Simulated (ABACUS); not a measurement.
# Ag: geometry relaxation (part 1 of 2)

The run: geometry relaxation of Ag (1 atom in the cell). Method and program: Kohn-Sham DFT of a periodic cell, TM, SG15 ONCV 1.2 PBE, no spin polarisation (ABACUS 3.10.1).

The structure derives from an entry of the Crystallography Open Database.

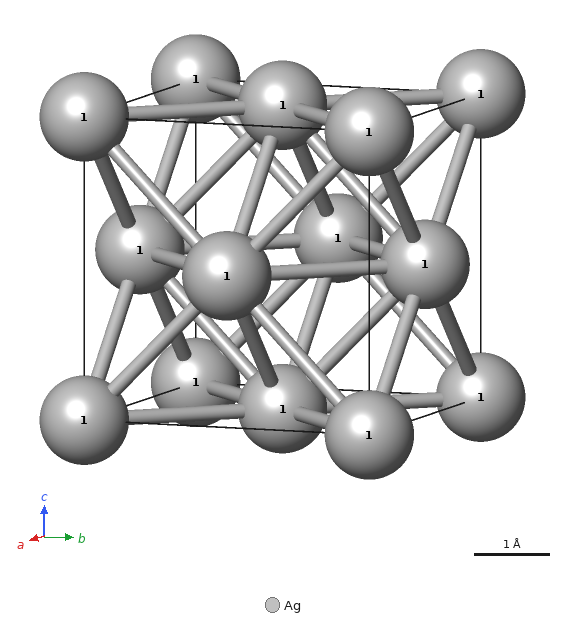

Fig. 1: The input geometry (ball-and-stick view of the cell 4 times as large as that of the calculation, set on its symmetry axes, seen slightly off an axis; atoms are numbered from 1 in the order of the input). Near neighbours in the crystal (not all of them lie inside the picture): Ag has 12 Ag at 2.89 Å.

Summary:

| quantity | value |
| --- | --- |
| outcome | converged |
| space group (tolerance 0.01 Å) | Fm-3m (225) |
| electrons treated | 19 |
| free energy | −3909.7885 eV |
| Fermi energy | 18.945 eV |
| gap on the k-point mesh | none (metallic) |
| pressure | 0.02 GPa |
| final volume | 16.65 Å³ |
| largest force (length of the vector) at the end | under 0.001 eV/Å |
| final cell | a = 2.866 Å, b = 2.866 Å, c = 2.866 Å, α = 60.00°, β = 60.00°, γ = 60.00° |
| hardware | 4 threads of AMD EPYC (Zen 4), 16 GiB of memory available, shared host |

Input:
```
INPUT_PARAMETERS
suffix              Ag
calculation         cell-relax
basis_type          pw
pseudo_dir          ./
latname             fcc
symmetry            1
dft_functional      MGGA_X_TM+MGGA_C_TM
ecutwfc             95
pseudo_rcut         10
nspin               1
nbands              14
ks_solver           dav
smearing_method     fd
smearing_sigma      0.00367493
scf_thr             1e-08
scf_nmax            100
mixing_type         broyden
mixing_beta         0.7
cal_force           1
cal_stress          1
mixing_tau          1
relax_nmax          60
force_thr_ev        0.005
relax_method        cg
out_stru            1
stress_thr          0.2
kpar                4
```

File STRU:
```
ATOMIC_SPECIES
Ag 107.8682 Ag_ONCV_PBE-1.2.upf

LATTICE_CONSTANT
7.7204760822

ATOMIC_POSITIONS
Direct

Ag
0.0
1
0.0000000000 0.0000000000 0.0000000000 1 1 1
```

File KPT:
```
K_POINTS
0
Gamma
7 7 7 0 0 0
```

Launch command:
```bash
OMP_NUM_THREADS=1 mpirun -np 4 abacus > log
```

What the program printed:
```
ABACUS v3.10.1

               Atomic-orbital Based Ab-initio Computation at UStc

 ------------------------------------------------------------------------------------

 READING GENERAL INFORMATION
                           global_out_dir = OUT.Ag/
                           global_in_card = INPUT
                               pseudo_dir = ./
                              orbital_dir =
                                    DSIZE = 4
                                    GSIZE = 1

 READING UNITCELL INFORMATION
                                    ntype = 1
                  lattice constant (Bohr) = 7.72048
              lattice constant (Angstrom) = 4.0855

 READING ATOM TYPE 1
                               atom label = Ag
                      L=0, number of zeta = 1
                      L=1, number of zeta = 1
                      L=2, number of zeta = 1
             number of atom for this type = 1

                        TOTAL ATOM NUMBER = 1
DIRECT COORDINATES
    atom                   x                   y                   z     mag                  vx                  vy                  vz
taud_Ag1            0.0000000000        0.0000000000        0.0000000000  0.0000        0.0000000000        0.0000000000        0.0000000000

                          Volume (Bohr^3) = 115.046
                             Volume (A^3) = 17.0481

 Lattice vectors: (Cartesian coordinate: in unit of a_0)
                 -0.5                  +0                +0.5
                   +0                +0.5                +0.5
                 -0.5                +0.5                  +0
 Reciprocal vectors: (Cartesian coordinate: in unit of 2 pi/a_0)
                   -1                  -1                  +1
                   +1                  +1                  +1
                   -1                  +1                  -1
 The esolver type has been set to : ksdft_pw

                PAO radial cut off (Bohr) = 10

 Read in pseudopotential file is Ag_ONCV_PBE-1.2.upf
                     pseudopotential type = NC
          exchange-correlation functional = PBE
                 nonlocal core correction = 0
                        valence electrons = 19
                                     lmax = 2
                           number of zeta = 0
                     number of projectors = 6
                           L of projector = 0
                           L of projector = 0
                           L of projector = 1
                           L of projector = 1
                           L of projector = 2
                           L of projector = 2
 XC functional updated to : MGGA_X_TM+MGGA_C_TM
          exchange-correlation functional = MGGA_X_TM+MGGA_C_TM
     initial pseudo atomic orbital number = 0

 SETUP THE ELECTRONS NUMBER
            electron number of element Ag = 19
      total electron number of element Ag = 19
            AUTOSET number of electrons:  = 19
                           occupied bands = 10
                                   NBANDS = 14
                                   NLOCAL = 9

%%%%%%%%%%%%%%%%%%%%%%%%%%%%%%%%%%%%%%%%%%%%%%%%%%%%%%%%%%%%%%%%%%%%%%%%%%%%%%%%%%%%%%%%%%%%%%%%%%%%%%%%%%
 Warning: the number of valence electrons in pseudopotential > 11 for Ag: [Kr] 4d10 5s1
 Pseudopotentials with additional electrons can yield (more) accurate outcomes, but may be less efficient.
 If you're confident that your chosen pseudopotential is appropriate, you can safely ignore this warning.
%%%%%%%%%%%%%%%%%%%%%%%%%%%%%%%%%%%%%%%%%%%%%%%%%%%%%%%%%%%%%%%%%%%%%%%%%%%%%%%%%%%%%%%%%%%%%%%%%%%%%%%%%%

 SETUP THE PLANE WAVE BASIS
 energy cutoff for charge/potential (unit:Ry) = 380
            fft grid for charge/potential = [ 36, 36, 36 ]
                        fft grid division = [ 1, 1, 1 ]
        big fft grid for charge/potential = [ 36, 36, 36 ]
                                     nbxx = 46656
                                     nrxx = 46656

 SETUP PLANE WAVES FOR CHARGE/POTENTIAL
                    number of plane waves = 14331
                         number of sticks = 769

 PARALLEL PW FOR CHARGE/POTENTIAL
     PROC   COLUMNS(POT)             PW
        1            769          14331
 --------------- sum -------------------
        1            769          14331
                            number of |g| = 193
                                  max |g| = 571
                                  min |g| = 0

----------- Double Check Mixing Parameters Begin ------------
mixing_type: broyden
mixing_beta: 0.7
mixing_gg0: 1
mixing_gg0_min: 0.1
mixing_ndim: 8
----------- Double Check Mixing Parameters End ------------

 LATTICE VECTORS: (CARTESIAN COORDINATE: IN UNIT OF A0)
                 -0.5                  +0                +0.5
                   +0                +0.5                +0.5
                 -0.5                +0.5                  +0
                       right hand lattice = 1
                                   NORM_A = 0.707107
                                   NORM_B = 0.707107
                                   NORM_C = 0.707107
                           ALPHA (DEGREE) = 60
                           BETA  (DEGREE) = 60
                           GAMMA (DEGREE) = 60

 The lattice vectors have been changed (STRU_SIMPLE.cif)

(for optimal symmetric configuration:)
                             BRAVAIS TYPE = 3
                     BRAVAIS LATTICE NAME = 03. Cubic F (face-centered)
                                    ibrav = 3
                                    IBRAV = 3
                                  BRAVAIS = FACE CENTERED CUBIC
                       LATTICE CONSTANT A = 1
Original cell was already a primitive cell.
                        ROTATION MATRICES = 48
              PURE POINT GROUP OPERATIONS = 48
                   SPACE GROUP OPERATIONS = 48
                              POINT GROUP = O_h
               POINT GROUP IN SPACE GROUP = O_h

 SETUP K-POINTS
                                    nspin = 1
                   Input type of k points = Monkhorst-Pack(Gamma)
                                   nkstot = 343
                       right hand lattice = 1
(for reciprocal lattice: )
                             BRAVAIS TYPE = 2
                     BRAVAIS LATTICE NAME = 02. Cubic I (body-centered)
                                    ibrav = 2
                       right hand lattice = 1
(for k-lattice: )
                             BRAVAIS TYPE = 2
                     BRAVAIS LATTICE NAME = 02. Cubic I (body-centered)
                                    ibrav = 2
                       right hand lattice = 1
                        ROTATION MATRICES = 48
                               nkstot_ibz = 20
K-POINTS REDUCTION ACCORDING TO SYMMETRY
     IBZ    DIRECT_X    DIRECT_Y    DIRECT_Z  WEIGHT  ibz2bz
       1  0.00000000  0.00000000  0.00000000  0.0029       0
       2  0.14285714  0.14285714  0.14285714  0.0233       1
       3  0.28571429  0.28571429  0.28571429  0.0233       2
       4  0.42857143  0.42857143  0.42857143  0.0233       3
       5  0.14285714  0.14285714  0.00000000  0.0175       8
       6  0.28571429  0.14285714  0.28571429  0.0700       9
       7  0.42857143  0.28571429  0.42857143  0.0700      10
       8 -0.42857143  0.42857143  0.42857143  0.0700      11
       9  0.42857143  0.28571429  0.28571429  0.0700      12
      10  0.28571429  0.14285714  0.14285714  0.0350      13
      11  0.28571429  0.28571429  0.00000000  0.0175      16
      12  0.42857143  0.42857143  0.14285714  0.0700      17
      13 -0.28571429  0.42857143  0.42857143  0.0700      18
      14 -0.42857143  0.28571429  0.28571429  0.0350      19
      15  0.42857143  0.42857143  0.00000000  0.0175      24
      16 -0.14285714  0.42857143  0.42857143  0.0350      25
      17  0.42857143  0.28571429  0.14285714  0.0700      66
      18 -0.42857143  0.42857143  0.28571429  0.1399      67
      19 -0.42857143  0.42857143  0.14285714  0.0700      74
      20 -0.28571429  0.42857143  0.28571429  0.0700      75

                               nkstot now = 20
[... K-POINTS DIRECT COORDINATES: 20 rows ...]

           k-point number in this process = 5
       minimum distributed K point number = 5
[... stars of the k points ...]

[... K-POINTS CARTESIAN COORDINATES: 5 rows ...]

[... K-POINTS DIRECT COORDINATES: 5 rows ...]

 SETUP PLANE WAVES FOR WAVE FUNCTIONS
     energy cutoff for wavefunc (unit:Ry) = 95
              fft grid for wave functions = [ 36, 36, 36 ]
                    number of plane waves = 2109
                         number of sticks = 211

 PARALLEL PW FOR WAVE FUNCTIONS
     PROC   COLUMNS(POT)             PW
        1            211           2109
 --------------- sum -------------------
        1            211           2109

 SETUP NONLOCAL PSEUDOPOTENTIALS IN PLANE WAVE BASIS
 Ag non-local projectors:
 projector 1 L=0
 projector 2 L=0
 projector 3 L=1
 projector 4 L=1
 projector 5 L=2
 projector 6 L=2
      TOTAL NUMBER OF NONLOCAL PROJECTORS = 18

 Init Non-Local PseudoPotential table :
 Init Non-Local-Pseudopotential done.

                                     npwx = 1823

 -------------------------------------------
 STEP OF RELAXATION : 1
 -------------------------------------------
                                 init_chg = atomic

 PW ALGORITHM --------------- ION=   1  ELEC=   1--------------------------------
 Notice: Threshold on eigenvalues was too large.
 hsover_error=0.19 > DRHO=0.0127418
 Origin diag ethr = 0.01
 New diag ethr = 6.70622e-05

 Density error is 0.00763743093609
                          Error Threshold = 6.70621613287e-05
----------------------------------------------------------
     Energy           Rydberg                 eV
----------------------------------------------------------
 E_KohnSham     -287.3306740654      -3909.3343774704
 E_Harris       -286.2051142347      -3894.0203503331
 E_Fermi        1.3473503894         18.3316424987
----------------------------------------------------------

 PW ALGORITHM --------------- ION=   1  ELEC=   2--------------------------------

 Density error is 0.000172724330881
                          Error Threshold = 4.01970049268e-05
----------------------------------------------------------
     Energy           Rydberg                 eV
----------------------------------------------------------
 E_KohnSham     -287.3613600427      -3909.7518816104
 E_Harris       -287.3765438098      -3909.9584673602
 E_Fermi        1.3625451436         18.5383777357
----------------------------------------------------------

 PW ALGORITHM --------------- ION=   1  ELEC=   3--------------------------------

 Density error is 3.94374393647e-05
                          Error Threshold = 9.09075425688e-07
----------------------------------------------------------
     Energy           Rydberg                 eV
----------------------------------------------------------
 E_KohnSham     -287.3633558541      -3909.7790360171
 E_Harris       -287.3326540341      -3909.3613163260
 E_Fermi        1.3558792130         18.4476830967
----------------------------------------------------------

 PW ALGORITHM --------------- ION=   1  ELEC=   4--------------------------------

 Density error is 1.41088704779e-05
                          Error Threshold = 2.07565470341e-07
----------------------------------------------------------
     Energy           Rydberg                 eV
----------------------------------------------------------
 E_KohnSham     -287.3637840323      -3909.7848616801
 E_Harris       -287.3938197527      -3910.1935186211
 E_Fermi        1.3545576405         18.4297021809
----------------------------------------------------------
```
